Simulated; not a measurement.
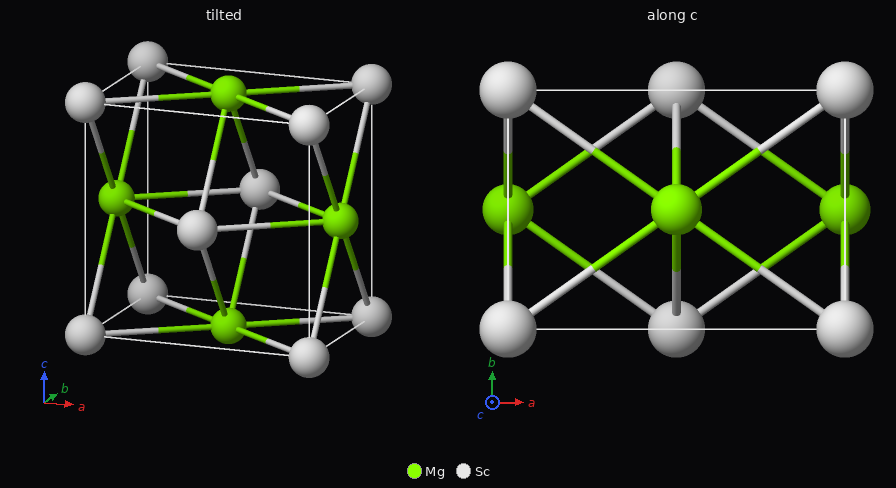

This ball-and-stick model is shown slightly off an axis and along the c axis. The outline marks the unit cell. Cell: a = 5.08 Å, b = 3.61 Å, c = 5.08 Å, α = 90.00°, β = 90.00°, γ = 90.00°.

The structure comes from a structure listed in the Materials Project. Earlier steps of the study may have refined or changed the cell and positions. It was run through an electronic-structure code as a DFT input.

Summary of the structure:

Answer. The solid is MgSc. Strictly the space group is P4/mmm (No. 123, within 0.01 Å). It is a distorted form of a primitive cubic structure, space group Pm-3m (No. 221) within 0.25 Å: caesium chloride (CsCl, B2) type. Atoms per cell: 4 (2 Mg, 2 Sc). Each Mg is bonded to eight Sc in a cubic arrangement at about 3.1 Å. The Sc atoms are each bonded to eight Mg in a cubic arrangement at about 3.1 Å. The bonds build a three-dimensional framework.

Calculation details: DFT PBE, scalar-relativistic, plane waves, PAW; 420 eV cutoff, the zone sampled with 8×12×8 points, Gaussian smearing of 0.1 eV, no spin polarisation.

What does the calculation say: metal or gapped?

Answer. No gap: in this calculation bands cross the Fermi level.

Give the Bader charge of each element.

Answer. Mg -0.71 e; Sc +0.71 e.

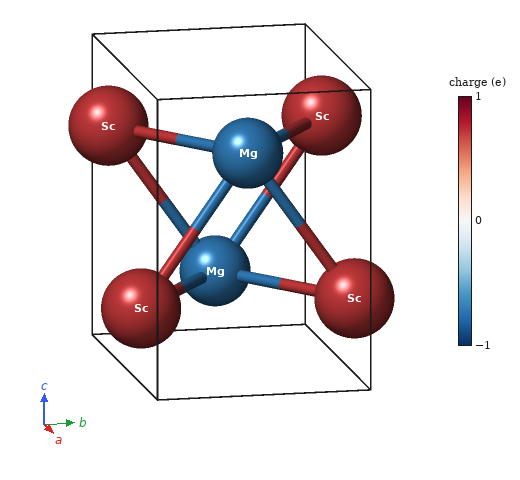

The atoms coloured by those charges. The run's cell of 4 atoms is drawn, so axes and origin can differ from the first picture.

Are forces and stress small enough to call this relaxed?

Answer. Yes. All forces vanish to within 0.01 eV/Å. The pressure is 0.0 GPa, close to zero.

The PBE single point behind this (4 atoms in its input) took 50 s on one thread of Intel Xeon 6975P-C (Granite Rapids). Launch command: `dft run input.yaml --threads 1 --pin off --max-ram 2560MiB --backend cpu --events-out ev --progress --plain --runs-dir out`. The host was shared with other jobs. The program was a development build.
